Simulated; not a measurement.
**LiNbO3: band-structure calculation (part 2 of 2)**

Continued. System: LiNbO3 (10 atoms in the cell). Method: DFT PBE, spin-orbit coupling, plane waves, PAW; cutoff 420 eV, 6×6×6 k-mesh, Gaussian smearing of 0.02 eV. The structure derives from an entry of the Crystallography Open Database.

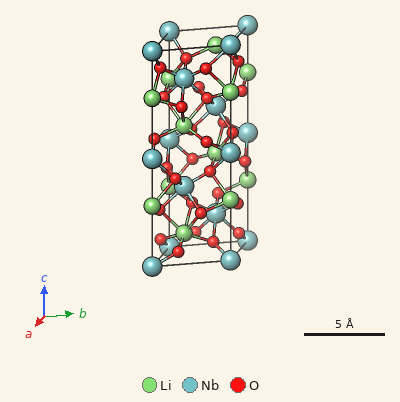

**Figure 1.** The structure as given in the input (ball-and-stick view of the cell 3 times as large as that of the calculation, set on its symmetry axes, seen slightly off an axis).

The program's output, continued
```
  k-point 2: bands = ["-47.2331", "-47.2331", "-47.2266", "-47.2266", "-35.7117", "-35.7117", "-35.7106", "-35.7106", "-24.8888", "-24.8785", "-24.8308", "-24.8209", "-22.8707", "-22.8703", "-22.8096", "-22.7942", "-22.7907", "-22.7903", "-22.7220", "-22.7070", "-9.5484", "-9.5407", "-9.0918", "-9.0747", "-9.0513", "-9.0441", "-8.7837", "-8.7135", "-8.6215", "-8.5669", "-8.5173", "-8.5101", "2.6784", "2.6920", "2.8468", "2.8619", "3.2294", "3.2307", "3.5520", "3.5975", "3.6590", "3.6896", "3.8739", "3.8857", "3.9270", "3.9292", "4.2841", "4.2886", "4.5354", "4.5367", "5.1204", "5.1510", "5.4894", "5.5206", "5.8281", "5.8377", "6.3469", "6.3710", "6.4330", "6.4367", "6.4669", "6.4722", "6.5801", "6.5954", "6.7077", "6.7081", "6.8327", "6.8497", "10.5288", "10.5992", "10.7724", "10.8212", "11.2556", "11.3008", "11.4978", "11.5953", "12.0155", "12.0436", "12.1120", "12.1126", "14.5493", "14.5785", "14.9042", "14.9228", "15.1551", "15.1616", "16.3503", "16.3752"]
  k-point 31: bands = ["-47.2299", "-47.2299", "-47.2299", "-47.2299", "-35.7111", "-35.7111", "-35.7111", "-35.7111", "-24.8545", "-24.8545", "-24.8545", "-24.8545", "-22.8284", "-22.8284", "-22.8284", "-22.8284", "-22.7601", "-22.7601", "-22.7601", "-22.7601", "-9.2341", "-9.2341", "-9.2341", "-9.2341", "-8.8157", "-8.8157", "-8.8157", "-8.8157", "-8.7565", "-8.7565", "-8.7559", "-8.7559", "3.5219", "3.5219", "3.5219", "3.5219", "3.5630", "3.5630", "3.5721", "3.5721", "3.7608", "3.7608", "3.7608", "3.7608", "4.3247", "4.3247", "4.3251", "4.3251", "4.3251", "4.3251", "4.3283", "4.3283", "4.7095", "4.7095", "4.7095", "4.7095", "6.3256", "6.3256", "6.3256", "6.3256", "6.6093", "6.6093", "6.6093", "6.6093", "6.6310", "6.6310", "6.6371", "6.6371", "11.4789", "11.4789", "11.4789", "11.4789", "11.6448", "11.6448", "11.6911", "11.6911", "11.7372", "11.7372", "11.7372", "11.7372", "15.3389", "15.3389", "15.3389", "15.3389", "15.3514", "15.3514", "15.3967", "15.3967"]
--- Löwdin populations: 10 sites ---
  site symbol       q [e]
     0     Li      2.2641
     1     Li      2.2641
     2     Nb     11.4768
     3     Nb     11.4768
     4      O      6.6908
     5      O      6.6908
     6      O      6.6908
     7      O      6.6908
     8      O      6.6908
     9      O      6.6908
  spilling = 0.005495 (of n_electrons = 68.000000)
```

File populations.tsv
```
# site	symbol	l	j	q
# orbitals = lowdin
# n_electrons = 68.000000
# spilling = 0.005495
0	Li	0_1S	0.5	1.969262
0	Li	0_2S	0.5	0.294807
1	Li	0_1S	0.5	1.969262
1	Li	0_2S	0.5	0.294807
2	Nb	0_4S	0.5	1.918544
2	Nb	0_5S	0.5	0.428505
2	Nb	1_4P	0.5	1.991283
2	Nb	1_4P	1.5	3.980120
2	Nb	2_4D	1.5	1.278580
2	Nb	2_4D	2.5	1.879733
3	Nb	0_4S	0.5	1.918544
3	Nb	0_5S	0.5	0.428505
3	Nb	1_4P	0.5	1.991283
3	Nb	1_4P	1.5	3.980120
3	Nb	2_4D	1.5	1.278580
3	Nb	2_4D	2.5	1.879733
4	O	0_2S	0.5	1.744934
4	O	1_2P	0.5	1.652394
4	O	1_2P	1.5	3.293456
5	O	0_2S	0.5	1.744934
5	O	1_2P	0.5	1.652394
5	O	1_2P	1.5	3.293456
6	O	0_2S	0.5	1.744934
6	O	1_2P	0.5	1.652394
6	O	1_2P	1.5	3.293456
7	O	0_2S	0.5	1.744934
7	O	1_2P	0.5	1.652394
7	O	1_2P	1.5	3.293456
8	O	0_2S	0.5	1.744934
8	O	1_2P	0.5	1.652394
8	O	1_2P	1.5	3.293456
9	O	0_2S	0.5	1.744934
9	O	1_2P	0.5	1.652394
9	O	1_2P	1.5	3.293456
```

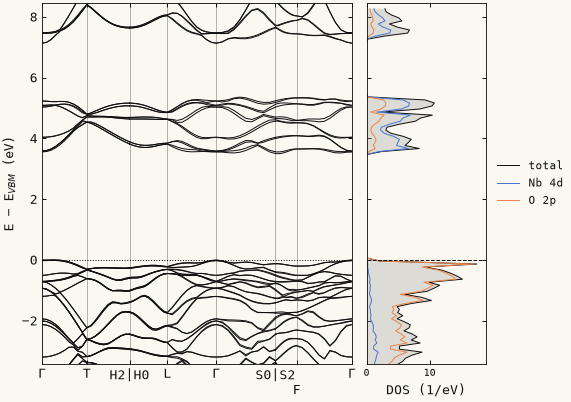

**Figure 2.** Band structure along Γ–T–H2|H0–L–Γ–S0|S2–F–Γ and density of states (projected on Löwdin-orthogonalised atomic shells), with energies from the valence-band top. There is a gap of 3.50 eV on this path, indirect, from Γ to S0.

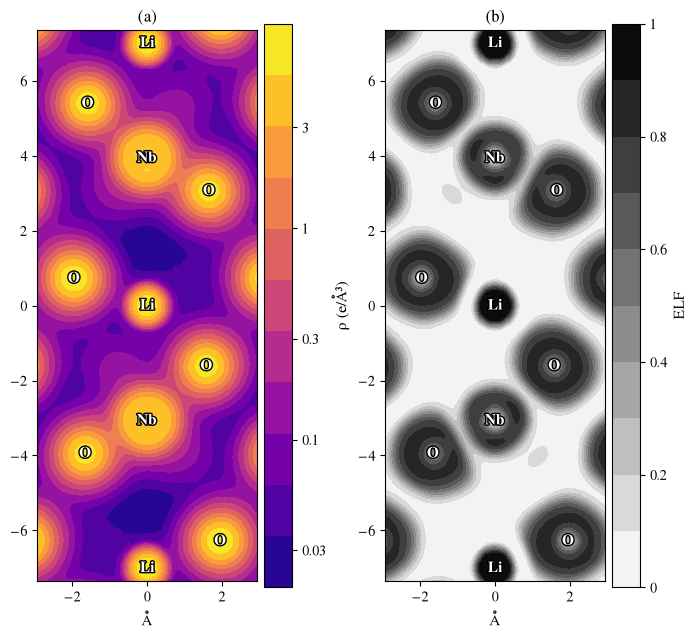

**Figure 3.** (a) valence pseudo-density; (b) electron localisation function on the (010) plane of the conventional cell. The section cuts through Li, Nb and O sites. Nb–O (1.88 Å): the density is about 1.2 e/Å³ at the midpoint; the ELF peaks at about 0.80 in the valence shell of O, 0.5 Å from its nucleus, and drops to about 0.30 between the two atoms. Li–O (2.08 Å): ρ at the midpoint is about 0.26 e/Å³; the ELF is about 0.55 at the midpoint. Nb–O (2.16 Å): the density is about 0.57 e/Å³ at the midpoint; the ELF peaks at about 0.85 in the valence shell of O, 0.6 Å from its nucleus, and drops to about 0.15 between the two atoms. Li–O (2.27 Å): the density is about 0.18 e/Å³ at the midpoint; the ELF is about 0.40 at the midpoint, which marks ionic bonding with no shared pair. Away from the nuclei the density in this plane falls to 0.02 e/Å³ at its lowest. The strong features right at Li and Nb lie inside the PAW spheres (semicore, d or f shells) and say nothing about bonding. In a PAW calculation such maps are meaningful between the atoms, not at the nuclei.

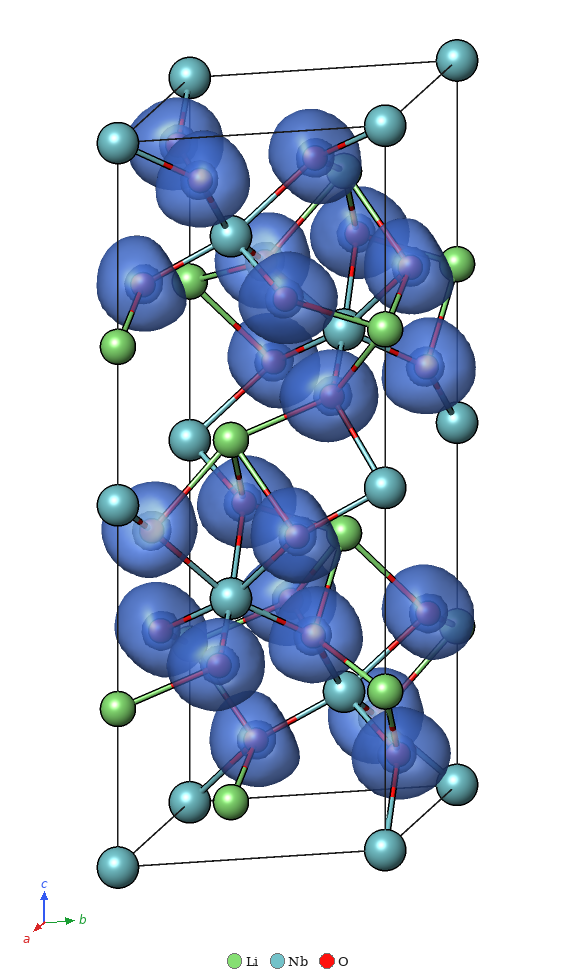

**Figure 4.** Isosurface of the ELF at 0.7 (blue), seen slightly off an axis. Core shells and regions of very low density are left out. Sticks mark near contacts. The outline is the cell set on symmetry axes. Values along some short contacts: Nb–O (1.88 Å): the ELF peaks at about 0.80 in the valence shell of O, 0.5 Å from its nucleus, and drops to about 0.30 between the two atoms. Li–O (2.08 Å): the ELF is about 0.55 at the midpoint.

This output came from the following input.

Input file
```yaml
crystal:
  lattice:
    - [2.5947509582, 1.4980801642, 4.6714922516]
    - [-2.5947509582, 1.4980801642, 4.6714922516]
    - [0.0, -2.9961603283, 4.6714922516]
  atoms:
    - { symbol: Li, position: [0.2816005589, 0.2816005589, 0.2816005589] }
    - { symbol: Li, position: [0.7816005589, 0.7816005589, 0.7816005589] }
    - { symbol: Nb, position: [0.000454885, 0.000454885, 0.000454885] }
    - { symbol: Nb, position: [0.500454885, 0.500454885, 0.500454885] }
    - { symbol: O, position: [0.1104436164, 0.3581702929, 0.7211456467] }
    - { symbol: O, position: [0.7211456467, 0.1104436164, 0.3581702929] }
    - { symbol: O, position: [0.3581702929, 0.7211456467, 0.1104436164] }
    - { symbol: O, position: [0.2211456467, 0.8581702929, 0.6104436164] }
    - { symbol: O, position: [0.8581702929, 0.6104436164, 0.2211456467] }
    - { symbol: O, position: [0.6104436164, 0.2211456467, 0.8581702929] }
basis:
  ecutwfc: 420
kpoints:
  mp_grid: { grid: [6, 6, 6] }
  band_path:
    path:
      - [[0.0, 0.0, 0.0], [-0.5, -0.5, -0.5], [-0.5, -0.23522616, -0.76477384]]
      - [[-0.23522616, 0.23522616, -0.5], [0.0, 0.0, -0.5], [0.0, 0.0, 0.0], [0.0, 0.36761308, -0.36761308]]
      - [[-0.36761308, 0.0, -0.63238692], [-0.5, 0.0, -0.5], [0.0, 0.0, 0.0]]
    npoints: 10
hamiltonian:
  xc: pbe
scf:
  occupations: { method: gaussian, width: 0.02 }
output:
  forces: true
  stress: true
  eigenvalues: true
  populations: true
  dos: { projected: true, de: 0.02 }
  bader: false
  write_density: true
  write_potential: true
  elf: true
  volumetric_format: npy
magnetization:
  noncollinear: true
  spin_orbit: true
```

Launched with:
```bash
dft run input.yaml --threads 4 --pin off --max-ram 10240MiB --backend cpu --events-out ev --progress --plain --runs-dir out
```

Results in brief

```tsv
quantity	value
outcome	converged
space group (tolerance 0.01 Å)	R3c (161)
electrons treated	68
free energy	−12931.4907 eV
Fermi energy	8.708 eV
gap on the k-point mesh	3.53 eV
gap on the band path	3.49 eV
net moment of the cell	0.00 μB
integrated absolute moment	0.00 μB
pressure	−0.02 GPa
largest force (length of the vector)	0.003 eV/Å
hardware	4 threads of Arm Neoverse V2, 24 GiB of memory available, shared host
wall time	67 s (CPU time 4.4 min)
peak memory	1.5 GiB
```
